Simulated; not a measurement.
Single-point calculation, with input and output: SnO₂ (part 2 of 2)

Continued. System: SnO₂ (Pa-3, 48 atoms in the cell). Method: DFT PBE, scalar-relativistic, plane waves, PAW, no spin polarisation; cutoff 420 eV, 2×2×2 k-mesh, Gaussian smearing of 0.05 eV. The structure derives from a Materials Project entry.

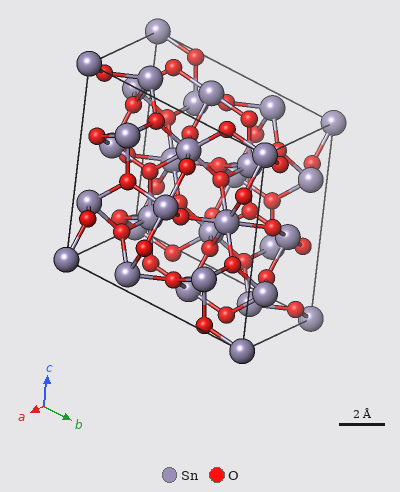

The input geometry (ball-and-stick view of the cell of the calculation, seen slightly off an axis). An atom can appear more than once, as a periodic image.

## Output, continued
```
  k-point 0: bands = ["-10.7526", "-10.7526", "-10.7526", "-10.4891", "-10.4891", "-10.4891", "-10.4891", "-10.4891", "-10.4891", "-10.4891", "-10.4891", "-10.4891", "-10.4891", "-10.4891", "-10.4891", "-10.1976", "-10.1976", "-10.1976", "-10.1976", "-10.1976", "-10.1976", "-10.1976", "-10.1976", "-10.1976", "-10.1976", "-10.1976", "-10.1976", "-10.0779", "-10.0779", "-10.0779", "-10.0263", "-10.0263", "-9.9853", "-9.9790", "-9.9790", "-9.9790", "-9.9790", "-9.9790", "-9.9790", "-9.9790",
      "-9.9790", "-9.9790", "-9.9790", "-9.9790", "-9.9790", "-9.9706", "-9.9706", "-9.9706", "-9.9058", "-9.9058", "-9.9058", "-9.8863", "-9.8863", "-9.8863", "-9.8863", "-9.8863", "-9.8863", "-9.8863", "-9.8863", "-9.8863", "-9.8863", "-9.8863", "-9.8863", "-9.8777", "-9.8777", "-9.8777", "-9.8777", "-9.8777", "-9.8777", "-9.8777", "-9.8777", "-9.8777", "-9.8777", "-9.8777", "-9.8777", "-9.8425", "-9.8425", "-9.8425", "-9.8367", "-9.8367",
      "-8.5966", "-7.1670", "-7.1670", "-7.1670", "-7.1670", "-7.1670", "-7.1670", "-7.1670", "-7.1670", "-7.1670", "-7.1670", "-7.1670", "-7.1670", "-7.0007", "-7.0007", "-7.0007", "-6.0411", "-5.7623", "-5.7623", "-5.7623", "-5.7623", "-5.7623", "-5.7623", "-5.7623", "-5.7623", "-5.7623", "-5.7623", "-5.7623", "-5.7623", "-5.3112", "-5.3112", "-5.3112", "3.0561", "3.0561", "3.0561", "3.5656", "3.5656", "3.5656", "3.5656", "3.5656",
      "3.5656", "3.5656", "3.5656", "3.5656", "3.5656", "3.5656", "3.5656", "5.0025", "5.0025", "5.0025", "5.3734", "5.3734", "6.0642", "6.0642", "6.0642", "6.0642", "6.0642", "6.0642", "6.0642", "6.0642", "6.0642", "6.0642", "6.0642", "6.0642", "7.2050", "7.2050", "7.2050", "7.2050", "7.2050", "7.2050", "7.2050", "7.2050", "7.2050", "7.2050", "7.2050", "7.2050", "7.5878", "7.5878", "7.5878", "8.0080",
      "8.0080", "8.0080", "8.0080", "8.0080", "8.0080", "8.0080", "8.0080", "8.0080", "8.0080", "8.0080", "8.0080", "8.0098", "8.0098", "8.0098", "8.3597", "8.9384", "8.9384", "8.9384", "8.9384", "8.9384", "8.9384", "8.9384", "8.9384", "8.9384", "8.9384", "8.9384", "8.9384", "9.0237", "9.0237", "9.0237", "9.3342", "9.3342", "9.7491", "9.7491", "9.7491", "9.7491", "9.7491", "9.7491", "9.7491", "9.7491",
      "9.7491", "9.7491", "9.7491", "9.7491", "9.7649", "9.9918", "9.9918", "9.9918", "10.6186", "14.5619", "14.5619", "14.5619", "14.5619", "14.5619", "14.5619", "14.5619", "14.5619", "14.5619", "14.5619", "14.5619", "14.5619", "15.7894", "15.7894", "15.7894", "17.4104", "17.4104", "17.4104", "17.8610", "17.8610", "17.8610", "17.8610", "17.8610", "17.8610", "17.8610", "17.8610", "17.8610", "17.8610", "17.8610", "17.8610", "18.5975",
      "18.5975"]
  k-point 1: bands = ["-10.6736", "-10.6736", "-10.6194", "-10.6194", "-10.5963", "-10.5963", "-10.5963", "-10.5963", "-10.5673", "-10.5673", "-10.4637", "-10.4637", "-10.4637", "-10.4637", "-10.2507", "-10.2507", "-10.2463", "-10.2463", "-10.2369", "-10.2369", "-10.2369", "-10.2369", "-10.1323", "-10.1323", "-10.0817", "-10.0817", "-10.0589", "-10.0589", "-10.0548", "-10.0548", "-10.0548", "-10.0548", "-9.9963", "-9.9963", "-9.9906", "-9.9906", "-9.9906", "-9.9906", "-9.9746", "-9.9746",
      "-9.9716", "-9.9716", "-9.9716", "-9.9716", "-9.9686", "-9.9686", "-9.9675", "-9.9675", "-9.9172", "-9.9172", "-9.9130", "-9.9130", "-9.9109", "-9.9109", "-9.8974", "-9.8974", "-9.8974", "-9.8974", "-9.8836", "-9.8836", "-9.8836", "-9.8836", "-9.8700", "-9.8700", "-9.8700", "-9.8700", "-9.8646", "-9.8646", "-9.8638", "-9.8638", "-9.8598", "-9.8598", "-9.8598", "-9.8598", "-9.8583", "-9.8583", "-9.8558", "-9.8558", "-9.8530", "-9.8530",
      "-8.2397", "-8.2397", "-7.5514", "-7.5514", "-7.5514", "-7.5514", "-7.0941", "-7.0941", "-7.0562", "-7.0562", "-6.6016", "-6.6016", "-6.6016", "-6.6016", "-6.5226", "-6.5226", "-6.1318", "-6.1318", "-6.1318", "-6.1318", "-6.0805", "-6.0805", "-5.6969", "-5.6969", "-5.6225", "-5.6225", "-5.6225", "-5.6225", "-5.5170", "-5.5170", "-5.3887", "-5.3887", "2.7994", "2.7994", "3.2075", "3.2075", "3.2075", "3.2075", "3.2527", "3.2527",
      "3.2897", "3.2897", "4.1820", "4.1820", "4.1820", "4.1820", "5.0424", "5.0424", "5.3746", "5.3746", "5.5965", "5.5965", "5.6996", "5.6996", "5.8078", "5.8078", "5.8078", "5.8078", "6.2378", "6.2378", "6.2378", "6.2378", "6.2397", "6.2397", "6.2634", "6.2634", "6.7249", "6.7249", "6.7249", "6.7249", "7.0586", "7.0586", "7.1050", "7.1050", "7.1050", "7.1050", "7.7108", "7.7108", "7.8083", "7.8083",
      "7.9552", "7.9552", "7.9725", "7.9725", "7.9725", "7.9725", "8.1592", "8.1592", "8.3052", "8.3052", "8.4942", "8.4942", "8.4942", "8.4942", "8.6125", "8.6125", "8.7785", "8.7785", "8.8947", "8.8947", "8.8947", "8.8947", "8.9327", "8.9327", "9.0132", "9.0132", "9.0661", "9.0661", "9.0661", "9.0661", "9.3718", "9.3718", "9.4355", "9.4355", "9.6064", "9.6064", "9.6064", "9.6064", "9.7922", "9.7922",
      "9.7922", "9.7922", "9.8835", "9.8835", "9.9353", "9.9353", "9.9928", "9.9928", "12.7543", "12.7543", "14.3039", "14.3039", "14.3039", "14.3039", "14.8463", "14.8463", "14.8805", "14.8805", "14.8805", "14.8805", "14.9416", "14.9416", "15.2073", "15.2073", "17.4080", "17.4080", "17.5543", "17.5543", "17.5543", "17.5543", "18.0461", "18.0461", "18.0461", "18.0461", "18.1268", "18.1268", "18.1394", "18.1394", "18.5824", "18.5824",
      "19.0767"]
  k-point 2: bands = ["-10.6275", "-10.6275", "-10.6275", "-10.6275", "-10.5904", "-10.5904", "-10.5904", "-10.5904", "-10.5904", "-10.5904", "-10.4377", "-10.4377", "-10.4377", "-10.4377", "-10.4377", "-10.4377", "-10.2584", "-10.2584", "-10.2584", "-10.2584", "-10.2584", "-10.2584", "-10.0465", "-10.0465", "-10.0465", "-10.0465", "-10.0394", "-10.0394", "-10.0394", "-10.0394", "-10.0394", "-10.0394", "-9.9875", "-9.9875", "-9.9875", "-9.9875", "-9.9862", "-9.9862", "-9.9862", "-9.9862",
      "-9.9862", "-9.9862", "-9.9644", "-9.9644", "-9.9644", "-9.9644", "-9.9644", "-9.9644", "-9.9165", "-9.9165", "-9.9165", "-9.9165", "-9.9165", "-9.9165", "-9.8906", "-9.8906", "-9.8906", "-9.8906", "-9.8906", "-9.8906", "-9.8683", "-9.8683", "-9.8683", "-9.8683", "-9.8683", "-9.8683", "-9.8673", "-9.8673", "-9.8673", "-9.8673", "-9.8625", "-9.8625", "-9.8625", "-9.8625", "-9.8481", "-9.8481", "-9.8481", "-9.8481", "-9.8481", "-9.8481",
      "-7.9366", "-7.9366", "-7.9366", "-7.9366", "-7.9366", "-7.9366", "-6.9858", "-6.9858", "-6.9858", "-6.9858", "-6.2942", "-6.2942", "-6.2942", "-6.2942", "-6.2942", "-6.2942", "-6.0827", "-6.0827", "-6.0827", "-6.0827", "-6.0827", "-6.0827", "-6.0773", "-6.0773", "-6.0773", "-6.0773", "-5.4617", "-5.4617", "-5.4617", "-5.4617", "-5.4617", "-5.4617", "2.6207", "2.6207", "2.6207", "2.6207", "2.6207", "2.6207", "4.0519", "4.0519",
      "4.0519", "4.0519", "4.8208", "4.8208", "4.8208", "4.8208", "4.8208", "4.8208", "5.2020", "5.2020", "5.2020", "5.2020", "5.2020", "5.2020", "6.1275", "6.1275", "6.1275", "6.1275", "6.1393", "6.1393", "6.1393", "6.1393", "6.1393", "6.1393", "6.4961", "6.4961", "6.4961", "6.4961", "6.6796", "6.6796", "6.6796", "6.6796", "6.6796", "6.6796", "7.0880", "7.0880", "7.0880", "7.0880", "7.0880", "7.0880",
      "8.4020", "8.4020", "8.4020", "8.4020", "8.4020", "8.4020", "8.4777", "8.4777", "8.4777", "8.4777", "8.6013", "8.6013", "8.6013", "8.6013", "8.6013", "8.6013", "8.7206", "8.7206", "8.7206", "8.7206", "8.7206", "8.7206", "8.8700", "8.8700", "8.8700", "8.8700", "9.3366", "9.3366", "9.3366", "9.3366", "9.3366", "9.3366", "9.4397", "9.4397", "9.4397", "9.4397", "9.6092", "9.6092", "9.6092", "9.6092",
      "9.6092", "9.6092", "10.0483", "10.0483", "10.0483", "10.0483", "10.0483", "10.0483", "13.6850", "13.6850", "13.6850", "13.6850", "13.6850", "13.6850", "14.9115", "14.9115", "14.9115", "14.9115", "14.9115", "14.9115", "15.0422", "15.0422", "15.0422", "15.0422", "17.3257", "17.3257", "17.3257", "17.3257", "17.7834", "17.7834", "17.7834", "17.7834", "17.7834", "17.7834", "18.5649", "18.5649", "18.5649", "18.5649", "18.5649", "18.5649",
      "19.4877"]
```

Timing: the run behind this (48 atoms in its input) took 14 s of wall time on 4 threads of Arm Neoverse N1, with a peak memory of 2.1 GiB. The command was `dft run input.yaml --threads 4 --pin off --max-ram 10240MiB --backend cpu --events-out ev --progress --plain --runs-dir out`. The host was shared with other jobs. The program was a development build.
